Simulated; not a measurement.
## Energy of SiC along a strain of the cell

System: SiC (P2₁, 4 atoms in the cell).
Method: DFT r2SCAN, scalar-relativistic, plane waves, PAW, no spin polarisation.

The 8 runs differ only in the geometry, by a strain of the cell at fixed fractional positions. Against run 5, the strain is εxx = −0.01 η, εxy = η and εyy = −0.01 η. The structure derives from an entry of the Crystallography Open Database.

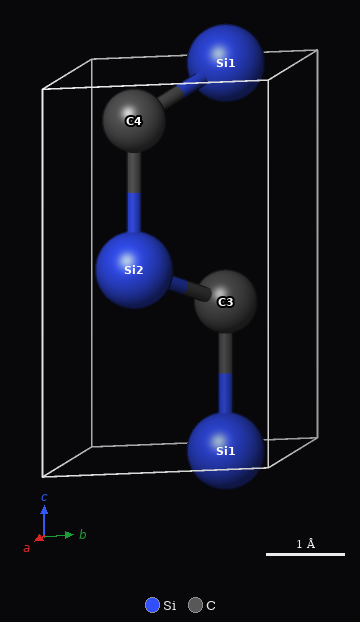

Figure 1. The structure of run 5 (ball-and-stick view of the cell of the calculation, seen slightly off an axis; atoms are numbered from 1 in the order of the input).

## Input of run 5
```yaml
crystal:
  lattice:
    - [3.0759982064, 0.0230699865, 0.0]
    - [-1.5180199088, 2.6523575955, 0.0]
    - [0.0, 0.0, 5.048]
  atoms:
    - { symbol: Si, position: [0.3333333333, 0.6666666667, 0.0] }
    - { symbol: Si, position: [0.6666666667, 0.3333333333, 0.5] }
    - { symbol: C, position: [0.3333333333, 0.6666666667, 0.385] }
    - { symbol: C, position: [0.6666666667, 0.3333333333, 0.885] }
basis:
  ecutwfc: 300.0
kpoints:
  mp_grid: { grid: [6, 6, 4] }
hamiltonian:
  xc: r2scan
scf:
  occupations: { method: gaussian, width: 0.05 }
output:
  forces: true
  stress: true
  eigenvalues: true
```

Command:
```bash
dft run input.yaml --threads 1 --pin off --max-ram 2560MiB --backend cpu --events-out ev --progress --plain --runs-dir out
```

Run 6 differs from it as follows:
```diff
-    - [3.0759982064, 0.0230699865, 0.0]
-    - [-1.5180199088, 2.6523575955, 0.0]
+    - [3.0759982064, 0.0384499776, 0.0]
+    - [-1.5047004459, 2.6446676, 0.0]
```

## Results, with one run withheld

```csv
run,strain parameter η (%),"free energy per atom, from the lowest run given (meV)",pressure (GPa),gap on the mesh (eV)
1,−2.7502,13.24,0.60,2.56
2,−1.7501,3.26,0.34,2.69
3,−0.5000,0.00,0.26,2.69
4,−0.2500,0.56,0.27,2.69
5,0.0000,1.55,0.30,2.69
6,0.5000,?,?,?
7,0.7500,7.42,0.45,2.67
8,1.0001,9.88,0.51,2.61
```

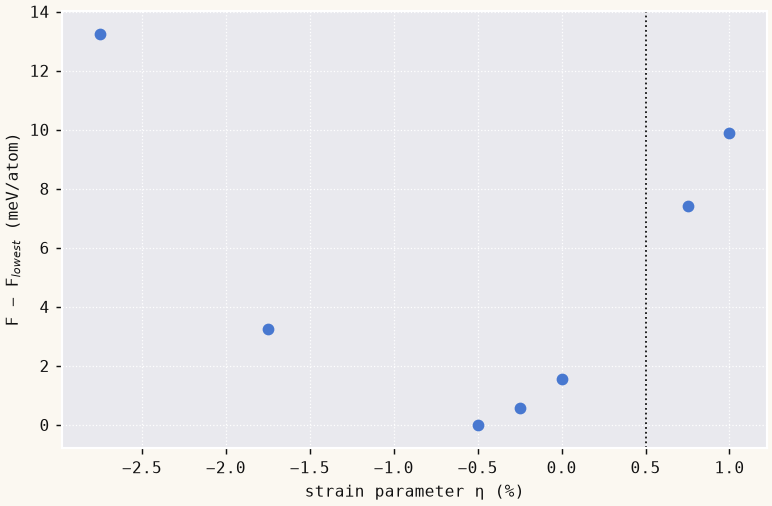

Figure 2. Free energy per atom of the runs given; the dotted line marks run 6.

Estimate the energy of run 6 from the others.

A cubic polynomial in the coordinate, fitted to the 7 runs given, misses them by at most 0.17 meV per atom. With x = η + 0.5000, it reads F = −0.015861 + 1.5717 x + 3.366 x² + 0.021369 x³ (meV per atom). At run 6 it gives 4.94 meV per atom, and the run itself gives 5.17. The fit has its minimum at η = −0.7340 %. The gap on the mesh lies between 2.56 eV (run 1) and 2.69 eV (run 6); run 6 has 2.69 eV. These are gaps of this functional on this mesh, which can miss the band edges; they aren't the measured gap.

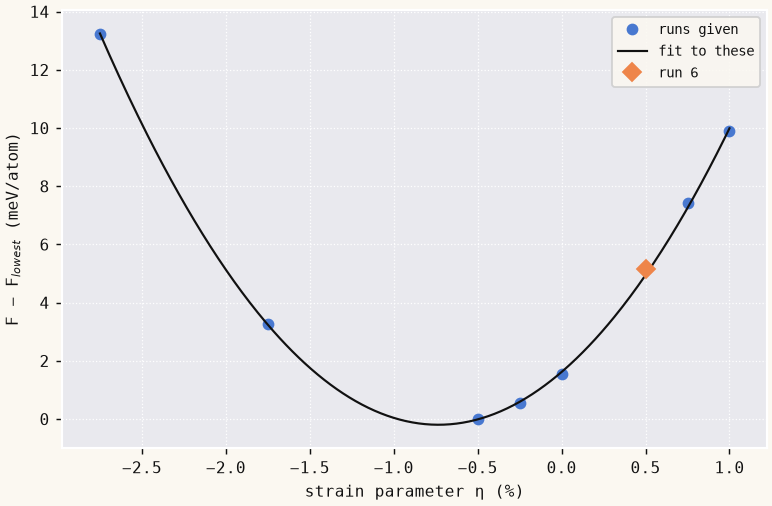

Figure 3. The fit and the withheld run.

## Output, shortened to warnings, some set-up lines, iterations and results (run 6)
```
Warning: basis.ecutwfc = 300 eV is below the records' recommended 500 eV, and the density's cutoff is lower with it unless basis.ecutrho_ratio is high enough to keep the records' density cutoff: compare with a run at a higher cutoff
Basis set: ecut = 300 eV, 513 PW (Γ), exchange–correlation on 72×72×120 points (64 copies of the dense FFT grid, shifted against one another)
Symmetry: 2 space group operations
k-points: 60 of 144 (time reversal used)
Initial density: superposition of atomic densities (neutral atoms: chi_scale 0, normalization atom), corrected by the library's trained network
[...]
SCF iter   1: F=—  HF=-1782.222779 eV  |F-HF|=—  |Δ(HF+E_count)|=         —  Δρ=1.01e-2  dr2=1.37e-2  dr2_τ=3.60e-1  ethr=1.77e-3  ⟨swp⟩=5.2  Hψ=4718  notcnv=0
SCF iter   2: F=—  HF=-1782.332662 eV  |F-HF|=—  |Δ(HF+E_count)|=   1.10e-1  Δρ=5.86e-3  dr2=5.92e-3  dr2_τ=3.05e-4  ethr=8.57e-5  ⟨swp⟩=2.0  Hψ=1920  notcnv=0
SCF iter   3: F=—  HF=-1782.335289 eV  |F-HF|=—  |Δ(HF+E_count)|=   2.63e-3  Δρ=2.87e-3  dr2=4.22e-3  dr2_τ=3.26e-4  ethr=3.70e-5  ⟨swp⟩=2.0  Hψ=1438  notcnv=0
SCF iter   4: F=—  HF=-1782.334158 eV  |F-HF|=—  |Δ(HF+E_count)|=   1.13e-3  Δρ=7.63e-4  dr2=2.68e-4  dr2_τ=5.84e-6  ethr=2.64e-5  ⟨swp⟩=2.9  Hψ=1220  notcnv=0
SCF iter   5: F=—  HF=-1782.334110 eV  |F-HF|=—  |Δ(HF+E_count)|=   4.71e-5  Δρ=7.80e-5  dr2=8.84e-7  dr2_τ=1.16e-7  ethr=1.67e-6  ⟨swp⟩=2.0  Hψ=1132  notcnv=0
SCF iter   6: F=—  HF=-1782.334111 eV  |F-HF|=—  |Δ(HF+E_count)|=   1.72e-7  Δρ=6.04e-6  dr2=5.56e-9  dr2_τ=4.79e-10  ethr=6.25e-10  ⟨swp⟩=6.7  Hψ=3868  notcnv=0
SCF iter   7: F=-1782.334111 eV  HF=-1782.334111 eV  |F-HF|=6.37e-12  |Δ(HF+E_count)|=   8.12e-9  Δρ=1.11e-6  dr2=4.30e-10  dr2_τ=1.33e-11  ethr=3.47e-11  ⟨swp⟩=1.1  Hψ=2160  …
SCF 1 converged in 7 iterations: F = -1782.334111 eV  dr2 = 4.30e-10
SCF converged after 7 iterations
Free energy (F): -1782.334111 eV
Harris-Foulkes:  -1782.334111 eV  (|F-HF|=6.37e-12)
Internal energy: -1782.334111 eV  (E = F + TS)
E sigma→0 (E₀):  -1782.334111 eV
Fermi energy:    11.046659 eV
--- Per-component energies (eV) ---
  E_band       = 51.152556
  E_kinetic    = 272.998345
  E_local      = -208.510733  (includes V_loc(G=0)·N_el)
  E_nonlocal   = 99.316429
  E_hartree    = 65.915355
  E_xc         = -203.124089
  E_vxc        = -237.855774  (∫ρ·V_xc dr)
  E_paw        = -1240.159904  (= ΣΔE_a)
  E_vpaw       = -17.793698  (= ΣTr[D̂ρ^β])
  E_aug_tail   = 0.000088  (compensation charges beyond the density's cutoff)
  E_vtau       = 11.166931  (kinetic-family band-sum trace: ∫τ·v_τ [+ j·A + Jᵃ·Aᵃ] dr)
  E_ewald      = -568.567188
  E_core_change = -0.202413  (= ΣΔE_core)
  E_smearing   = -0.000000  (= −TS)
  E_closure    = 0.000000  (closes the sum)
  Σ components = -1782.334111   (vs F -1782.334111, Δ=0.00e0)
--- Forces (eV/Å), atoms counted from 1 ---
  atom   1  Si    -0.22613479     0.01363368     0.79494972
  atom   2  Si     0.22613479    -0.01363368     0.79494972
  atom   3  C     -0.27649710     0.01427881    -0.79502920
  atom   4  C      0.27649710    -0.01427881    -0.79502920
  max |Σ_I F_I| component: 1.59e-4 eV/Å
--- Stress (GPa, compression-positive) ---
        1.973189      -6.461733       0.000000
       -6.461732       1.955993       0.000000
        0.000000       0.000000      -2.765582
  P = ⅓ Tr σ = 0.3879 GPa (3.879 kbar)
```

The program warns: the cutoff is below the recommended one.

Run times: 8 timed runs behind this (r2SCAN single point; inputs of 4 atoms) took 9.1 to 10 s of wall time each (median 9.8 s), on one thread of AMD EPYC (Zen 3). The hosts were shared, and the program was a development build.
